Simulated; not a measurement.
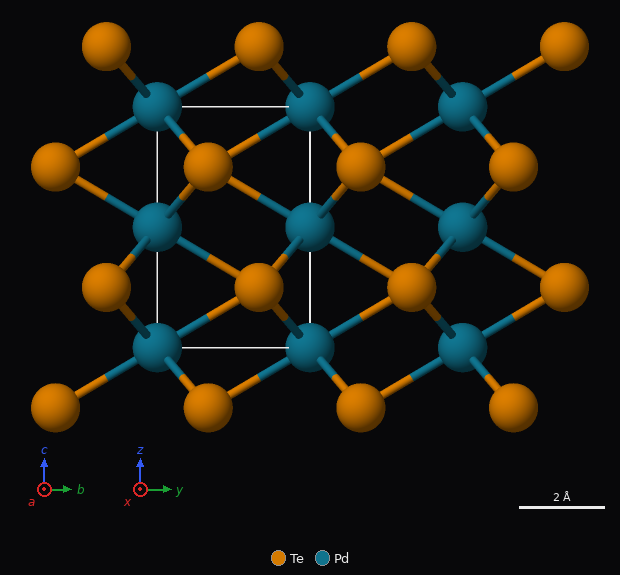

Crystalline TePd (P6_3/mmc): the ratio of the cell's length along z to its lengths across, counted as 1 for the reference, is changed at fixed volume (a c/a path), with the atoms kept at their fractional coordinates. x, y and z are the Cartesian axes of the input. The picture shows the reference cell. The picture is a ball-and-stick view of the cell of the calculation, repeated 1 × 2 × 1 with one cell outlined, seen along the a axis.

All numbers below come from DFT PBEsol, scalar-relativistic, plane waves, PAW. Settings: plane-wave cutoff 420 eV; k-point mesh 12 × 12 × 10; occupations gaussian; smearing width 0.15 eV; no spin polarisation. Energies (free energies at the smearing named) are counted from the cell as listed in its source, which wasn't relaxed.

The input:
```yaml
crystal:
  lattice:
    - [4.1520982337, 0.0, 0.0]
    - [-2.0760491169, 3.5958225494, 0.0]
    - [0.0, 0.0, 5.6719]
  atoms:
    - { symbol: Te, position: [0.3333333333, 0.6666666667, 0.25] }
    - { symbol: Te, position: [0.6666666667, 0.3333333333, 0.75] }
    - { symbol: Pd, position: [0.0, 0.0, 0.0] }
    - { symbol: Pd, position: [0.0, 0.0, 0.5] }
basis:
  ecutwfc: 420
kpoints:
  mp_grid: { grid: [12, 12, 10] }
hamiltonian:
  xc: pbesol
scf:
  occupations: { method: gaussian, width: 0.15 }
output:
  forces: true
  stress: true
  eigenvalues: true
  write_density: true
  write_potential: true
  elf: true
  volumetric_format: npy
```

Run as
```bash
dft run input.yaml --threads 1 --pin off --max-ram 2560MiB --backend cpu --events-out ev --progress --plain --runs-dir out
```

Predict the energy profile (the relative ratio: 0.80, 0.85, 0.92, 0.96, 1.00, 1.05, 1.10, 1.20, 1.30).

Answer.
| axial ratio over its reference value | energy change (meV/atom) |
| --- | --- |
| 0.80 | 235.3 |
| 0.85 | 108.6 |
| 0.92 | 22.0 |
| 0.96 | 3.3 |
| 1.00 | 0.0 |
| 1.05 | 11.7 |
| 1.10 | 34.4 |
| 1.20 | 93.0 |
| 1.30 | 151.2 |

The lowest computed point lies at the relative ratio 1.00 (0.0 meV/atom). At the ends of the scan the energy is 235.3 meV/atom (0.80) and 151.2 meV/atom (1.30). The unrelaxed reference is under a pressure of −0.8 GPa. The distortion keeps the space group P6_3/mmc. At the relative ratio 1.30 the cell of the drawing goes a 4.152 → 3.804 Å, b 4.152 → 3.804 Å, c 5.672 → 6.756 Å.

Time and hardware: 9 of the runs behind this (PBEsol single point; inputs of 4 atoms) took 17 to 27 s of wall time each (median 19 s), on one thread of Arm Neoverse V1. The hosts were shared with other jobs. The program was a development build.
